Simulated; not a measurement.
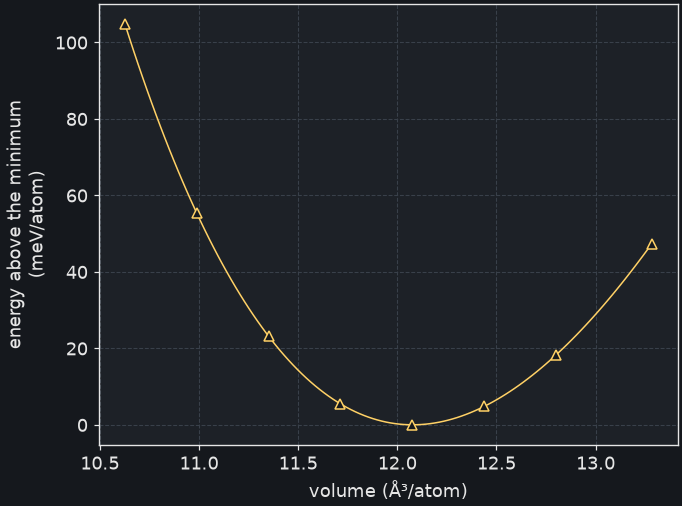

Plotted: energy above the minimum against volume for AlCu₃, space group Pm-3m (No. 221).

The given structure:
```xyz
4
Lattice="3.6418 0.0000 0.0000 0.0000 3.6418 0.0000 0.0000 0.0000 3.6418" Properties=species:S:1:pos:R:3 pbc="T T T"
Al    0.0000    0.0000    0.0000
Cu    1.8209    1.8209    0.0000
Cu    1.8209    0.0000    1.8209
Cu    0.0000    1.8209    1.8209
```

Computed with an electronic-structure code: third-order Birch-Murnaghan fit to density functional energies at scaled volumes of the given relaxed cell, shape and atoms relaxed at each volume (as far as symmetry leaves them free); energies count from the fitted minimum; plane waves with PAW datasets, Γ-centred k mesh. Level: r2SCAN, no spin polarisation.

- wave cutoff: 500 eV
- k mesh: 12×12×12
- occupations: Gaussian
- smearing width: 0.1 eV

From this curve and the settings, what does the calculation give for the pressure at the same points?

The pressure falls from 26.11 GPa at volume 10.626 Å³/atom to −11.48 GPa at 13.283 Å³/atom, and changes sign near 12.07 Å³/atom.

```
volume (Å³/atom)  pressure (GPa)
          10.626           26.11
          10.988           17.81
          11.351           10.83
          11.713            4.96
          12.075            0.00
          12.437           -4.16
          12.800           -7.67
          13.283          -11.48
```

Wall times with 4 atoms in the input, where recorded: r2SCAN single point (7 runs), 20 to 38 s each; r2SCAN cell relaxation, 90 s. They ran on one thread of Arm Neoverse V1 or Intel Xeon at 2.5 GHz (Skylake/Cascade Lake). This isn't a like-for-like benchmark. The hosts were shared with other jobs. The program was a development build.
